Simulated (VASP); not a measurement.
**Run report: Te, geometry relaxation (part 2 of 3)**

The same run, continued: Te (P3₁21, 3 atoms in the cell); Kohn-Sham DFT of a periodic cell, rev-vdW-DF2, VASP PAW PBE potentials, recommended, no spin polarisation (VASP 6.6.1); cutoff 600 eV, 9×9×6 k-mesh, Gaussian smearing of 0.03 eV. The structure derives from an entry of the Crystallography Open Database.

Geometry of the input (Å; fractional positions):
```
4.4540  0.0000  0.0000
-2.2270  3.8573  0.0000
0.0000  0.0000  5.9240
Te 0.2690  0.0000  0.3333
Te -0.0000  0.2690  0.6667
Te 0.7310  0.7310  0.0000
```

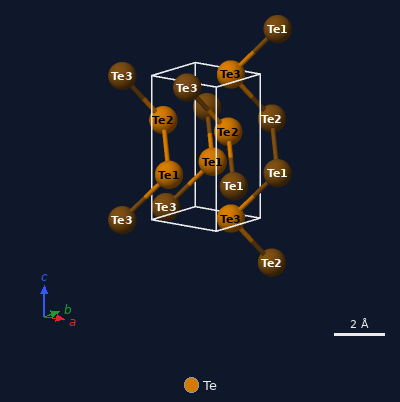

**Figure 1.** The starting structure (ball-and-stick view of the cell of the calculation, seen slightly off an axis; neighbours outside the cell are drawn fainter; atoms are numbered from 1 in the order of the input).

**Parts of OUTCAR, continued**
```
 Following reciprocal coordinates:
            Coordinates               Weight
  0.000000  0.000000  0.000000      1.000000
  0.111111  0.000000  0.000000      6.000000
  0.222222 -0.000000  0.000000      6.000000
  0.333333  0.000000  0.000000      6.000000
  0.444444 -0.000000  0.000000      6.000000
  0.111111  0.111111  0.000000      6.000000
  0.222222  0.111111  0.000000     12.000000
  0.333333  0.111111  0.000000     12.000000
  0.444444  0.111111  0.000000      6.000000
  0.222222  0.222222  0.000000      6.000000
  0.333333  0.222222  0.000000     12.000000
  0.333333  0.333333  0.000000      2.000000
  0.000000  0.000000  0.166667      2.000000
  0.111111  0.000000  0.166667      6.000000
  0.000000  0.111111  0.166667      6.000000
  0.222222 -0.000000  0.166667      6.000000
  0.000000  0.222222  0.166667      6.000000
  0.333333  0.000000  0.166667      6.000000
  0.000000  0.333333  0.166667      6.000000
  0.444444 -0.000000  0.166667      6.000000
  0.000000  0.444444  0.166667      6.000000
  0.111111  0.111111  0.166667     12.000000
  0.222222  0.111111  0.166667     12.000000
 -0.111111  0.333333  0.166667     12.000000
 [... further k-points ...]
   k-points           NKPTS =     62   k-points in BZ     NKDIM =     62   number of bands    NBANDS=     13
   number of dos      NEDOS =    301   number of ions     NIONS =      3
   total plane-waves  NPLWV =  62208
   dimension x,y,z NGX =    36 NGY =   36 NGZ =   48
   dimension x,y,z NGXF=    72 NGYF=   72 NGZF=   96
   ions per type =               3
   NGX,Y,Z   is equivalent  to a cutoff of  13.44, 13.44, 13.47 a.u.
   NGXF,Y,Z  is equivalent  to a cutoff of  26.87, 26.87, 26.94 a.u.
 SYSTEM =  unknown system
   PREC   = accura    normal or accurate (medium, high low for compatibility)
   ISTART =      0    job   : 0-new  1-cont  2-samecut
   ICHARG =      2    charge: 1-file 2-atom 10-const
   ISPIN  =      1    spin polarized calculation?
   LNONCOLLINEAR =      F non collinear calculations
   LSORBIT =      F    spin-orbit coupling
   LASPH  =      T    aspherical Exc in radial PAW
   ENCUT  =  600.0 eV  44.10 Ry    6.64 a.u.   8.90  8.90 11.83*2*pi/ulx,y,z
   NELM   =     80;   NELMIN=  2; NELMDL= -5     # of ELM steps
   EDIFF  = 0.1E-05   stopping-criterion for ELM
   LREAL  =      F    real-space projection
   EDIFFG = -.1E-01   stopping-criterion for IOM
   NSW    =     90    number of steps for IOM
   IBRION =      2    ionic relax: 0-MD 1-quasi-New 2-CG
   NFREE  =      1    steps in history (QN), initial steepest desc. (CG)
   ISIF   =      3    stress and relaxation
   ISYM   =      2    0-nonsym 1-usesym 2-fastsym
   POTIM  = 0.5000    time-step for ionic-motion
   TEBEG  =    0.0;   TEEND  =   0.0 temperature during run
   PSTRESS=    0.0 pullay stress
   NELECT =      18.0000    total number of electrons
   NUPDOWN=      -1.0000    fix difference up-down
   EMIN   =  10.00;   EMAX   =-10.00  energy-range for DOS
   EFERMI =   0.00;   METHOD = LEGACY
   ISMEAR =     0;   SIGMA  =   0.03  broadening in eV -4-tet -1-fermi 0-gaus
   EFERMI_NEDOS =   21; number of points for ismear=-14 and -15
   IALGO  =     38    algorithm
   IMIX   =      4    mixing-type and parameters
     AMIX     =   0.40;   BMIX     =  1.00
     AMIX_MAG =   1.60;   BMIX_MAG =  1.00
  volume/ion in A,a.u.               =      33.93       228.94
  Fermi-wavevector in a.u.,A,eV,Ry     =   0.918933  1.736531 11.489263  0.844437
  Thomas-Fermi vector in A             =   2.044070
   LORBIT       =      0    0 simple, 1 ext, 2 COOP (PROOUT), +10 PAW based schemes
   GGA     = MK    functional components
   LHFCALC =     F    Hartree Fock is set to
   AEXX    =    0.0000 exact exchange contribution
   IVDW_NL    =     1    kernel type
   BPARAM     = 6.3000
   IVDW    =     0    specifies the selected vdW correction
   LEPSILON=     F    determine dielectric tensor
   LRPA    =     F    only Hartree local field effects (RPA)
 conjugate gradient relaxation of ions
 non-spin polarized calculation
 Gauss-broadening in eV      SIGMA  =   0.03
  energy-cutoff  :      600.00
  volume of cell :      101.78
 maximum number of plane-waves:      3426
   NGX = 17   NGY = 17   NGZ = 23

--------------------------------------- Ionic step        1  -------------------------------------------

 number of electron      17.9999999 magnetization

 Free energy of the ion-electron system (eV)
  ---------------------------------------------------
  ext. energy  EPLUGINS =         0.00000000
  ---------------------------------------------------
  free energy    TOTEN  =        -4.50039404 eV

  energy without entropy =       -4.50039386  energy(sigma->0) =       -4.50039395

------------------------ aborting loop because EDIFF is reached ----------------------------------------

  FORCE on cell =-STRESS in cart. coord.  units (eV):
  Direction    XX          YY          ZZ          XY          YZ          ZX
  --------------------------------------------------------------------------------------
  -------------------------------------------------------------------------------------
  Total        0.3095196      0.3095196      0.8025246     -0.0000000      0.0000000      0.0000000
  in kB        4.8725088      4.8725088     12.6334746     -0.0000000      0.0000000      0.0000000
  external PRESSURE =       7.4594974 kB  Pullay stress =       0.0000000 kB

 VOLUME and BASIS-vectors are now :
 -----------------------------------------------------------------------------
  energy-cutoff  :      600.00
  volume of cell :      101.78
      direct lattice vectors                 reciprocal lattice vectors
     4.454000000  0.000000000  0.000000000     0.224517288  0.129625117  0.000000000
    -2.227000000  3.857277149  0.000000000     0.000000000  0.259250233  0.000000000
     0.000000000  0.000000000  5.924000000     0.000000000  0.000000000  0.168804862

 POSITION                                       TOTAL-FORCE (eV/Angst)
 -----------------------------------------------------------------------------------
      1.19813      0.00000      1.97467         0.228256      0.000000     -0.000000
     -0.59906      1.03761      3.94933        -0.114128      0.197675      0.000000
      1.62794      2.81967      0.00000        -0.114128     -0.197675     -0.000000
 -----------------------------------------------------------------------------------
    total drift:                                0.000000     -0.000000      0.000000

  FREE ENERGIE OF THE ION-ELECTRON SYSTEM (eV)
  ---------------------------------------------------
  free  energy   TOTEN  =        -4.5003940404 eV

  energy  without entropy=       -4.5003938577  energy(sigma->0) =       -4.50039395

Total vdW correction in eV:      3.4271438

--------------------------------------- Ionic step        2  -------------------------------------------

 number of electron      18.0000000 magnetization

------------------------ aborting loop because EDIFF is reached ----------------------------------------

  FORCE on cell =-STRESS in cart. coord.  units (eV):
  Direction    XX          YY          ZZ          XY          YZ          ZX
  --------------------------------------------------------------------------------------
  -------------------------------------------------------------------------------------
  Total       -0.4635400     -0.4635400     -0.4577332     -0.0000000      0.0000000      0.0000000
  in kB       -7.1329676     -7.1329676     -7.0436133     -0.0000000      0.0000000      0.0000000
  external PRESSURE =      -7.1031829 kB  Pullay stress =       0.0000000 kB

 VOLUME and BASIS-vectors are now :
 -----------------------------------------------------------------------------
  energy-cutoff  :      600.00
  volume of cell :      104.12
      direct lattice vectors                 reciprocal lattice vectors
     4.476169113  0.000000000  0.000000000     0.223405322  0.128983123  0.000000000
    -2.238084556  3.876476163 -0.000000000     0.000000000  0.257966245  0.000000000
     0.000000000  0.000000000  6.000451027    -0.000000000  0.000000000  0.166654139

 POSITION                                       TOTAL-FORCE (eV/Angst)
 -----------------------------------------------------------------------------------
      1.21516      0.00000      2.00015         0.042249     -0.000000      0.000000
     -0.60758      1.05236      4.00030        -0.021125      0.036589     -0.000000
      1.63051      2.82412      6.00045        -0.021125     -0.036589      0.000000
 -----------------------------------------------------------------------------------
    total drift:                                0.000000     -0.000000     -0.000000

  FREE ENERGIE OF THE ION-ELECTRON SYSTEM (eV)
  ---------------------------------------------------
  free  energy   TOTEN  =        -4.5060229254 eV

  energy  without entropy=       -4.5060205025  energy(sigma->0) =       -4.50602171

Total vdW correction in eV:      3.4666460

--------------------------------------- Ionic step        3  -------------------------------------------

 number of electron      18.0000000 magnetization

------------------------ aborting loop because EDIFF is reached ----------------------------------------

  FORCE on cell =-STRESS in cart. coord.  units (eV):
  Direction    XX          YY          ZZ          XY          YZ          ZX
  --------------------------------------------------------------------------------------
  -------------------------------------------------------------------------------------
  Total       -0.2254038     -0.2254038     -0.0712046     -0.0000000      0.0000000      0.0000000
  in kB       -3.4934651     -3.4934651     -1.1035785     -0.0000000      0.0000000      0.0000000
  external PRESSURE =      -2.6968363 kB  Pullay stress =       0.0000000 kB

 VOLUME and BASIS-vectors are now :
 -----------------------------------------------------------------------------
  energy-cutoff  :      600.00
  volume of cell :      103.37
      direct lattice vectors                 reciprocal lattice vectors
     4.469164733  0.000000000  0.000000000     0.223755458  0.129185274  0.000000000
    -2.234582367  3.870410193 -0.000000000     0.000000000  0.258370547  0.000000000
     0.000000000  0.000000000  5.976296158    -0.000000000  0.000000000  0.167327718

 POSITION                                       TOTAL-FORCE (eV/Angst)
 -----------------------------------------------------------------------------------
      1.20978      0.00000      1.99210         0.097071     -0.000000      0.000000
     -0.60489      1.04770      3.98420        -0.048535      0.084066     -0.000000
      1.62969      2.82271     -0.00000        -0.048535     -0.084066      0.000000
 -----------------------------------------------------------------------------------
    total drift:                                0.000000     -0.000000      0.000000

  FREE ENERGIE OF THE ION-ELECTRON SYSTEM (eV)
  ---------------------------------------------------
  free  energy   TOTEN  =        -4.5074571650 eV

  energy  without entropy=       -4.5074559821  energy(sigma->0) =       -4.50745657

Total vdW correction in eV:      3.4542260

--------------------------------------- Ionic step        4  -------------------------------------------

 number of electron      18.0000000 magnetization

------------------------ aborting loop because EDIFF is reached ----------------------------------------

  FORCE on cell =-STRESS in cart. coord.  units (eV):
  Direction    XX          YY          ZZ          XY          YZ          ZX
  --------------------------------------------------------------------------------------
  -------------------------------------------------------------------------------------
  Total       -0.1866411     -0.1866411     -0.0545245     -0.0000000      0.0000000      0.0000000
  in kB       -2.9065340     -2.9065340     -0.8491011     -0.0000000      0.0000000      0.0000000
  external PRESSURE =      -2.2207230 kB  Pullay stress =       0.0000000 kB

 VOLUME and BASIS-vectors are now :
 -----------------------------------------------------------------------------
  energy-cutoff  :      600.00
  volume of cell :      102.88
      direct lattice vectors                 reciprocal lattice vectors
     4.457004160 -0.000000000  0.000000000     0.224365956  0.129537745 -0.000000000
    -2.228502080  3.859878828 -0.000000000     0.000000000  0.259075490 -0.000000000
     0.000000000  0.000000000  5.980339517    -0.000000000  0.000000000  0.167214587

 POSITION                                       TOTAL-FORCE (eV/Angst)
 -----------------------------------------------------------------------------------
      1.21235     -0.00000      1.99345         0.084731     -0.000000      0.000000
     -0.60618      1.04993      3.98689        -0.042366      0.073380     -0.000000
      1.62233      2.80995      5.98034        -0.042366     -0.073380      0.000000
 -----------------------------------------------------------------------------------
    total drift:                                0.000000     -0.000000      0.000000

  FREE ENERGIE OF THE ION-ELECTRON SYSTEM (eV)
  ---------------------------------------------------
  free  energy   TOTEN  =        -4.5101368606 eV

  energy  without entropy=       -4.5101335869  energy(sigma->0) =       -4.51013522

Total vdW correction in eV:      3.4431385

--------------------------------------- Ionic step        5  -------------------------------------------

 number of electron      17.9999998 magnetization

------------------------ aborting loop because EDIFF is reached ----------------------------------------
```

The rev-vdW-DF2 cell relaxation behind this (3 atoms in its input) took 8.4 min of wall time on one MPI rank of Intel Xeon 6975P-C (Granite Rapids). Launch command: `mpirun -np 1 vasp_std > vasp.out`. The host was shared with other jobs.
